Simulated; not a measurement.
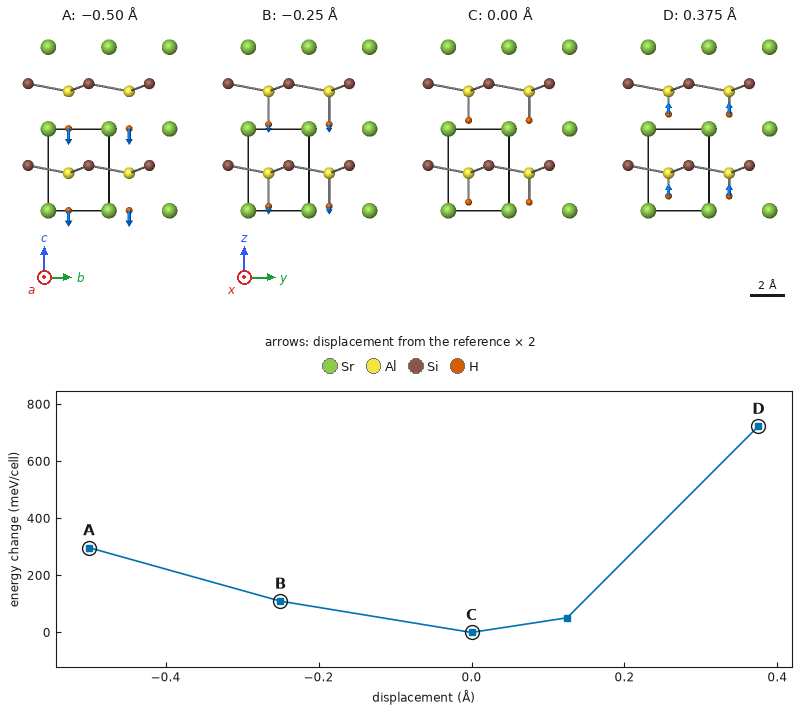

Crystalline SrAlSiH (P3m1): the whole H sublattice is shifted rigidly, along Cartesian [0 0 1], all else fixed. The lettered frames are marked on the plot. The picture is a ball-and-stick view of the cell of the calculation, repeated 2 × 2 × 2 with one cell outlined, seen along the a axis. Blue arrows: displacements from the reference.

Level of theory: DFT PBE, scalar-relativistic, plane waves, PAW. Settings: plane-wave cutoff 420 eV; k-point mesh 9 × 9 × 6; occupations gaussian; smearing width 0.05 eV; no spin polarisation. Energies (free energies at the smearing named) are counted from the relaxed crystal.

### What does the scan show?

Of the computed points the lowest is at the displacement 0.00 Å, 0 meV/cell. At the highest point the shortest interatomic distance is 1.38 Å, against 1.76 Å in the reference. The distortion keeps the space group P3m1. The band gap on the mesh, 0.61 eV in the reference, closes at −0.50 Å.

The computed points:

| displacement (Å) | energy change (meV/cell) |
| --- | --- |
| −0.500 | 297 |
| −0.250 | 110 |
| 0.000 | 0 |
| 0.125 | 51 |
| 0.375 | 723 |

Time and hardware: 5 of the runs behind this (PBE single point; inputs of 4 atoms) took 8.3 to 8.9 s of wall time each (median 8.6 s), on one thread (processor not recorded). The program was a development build.
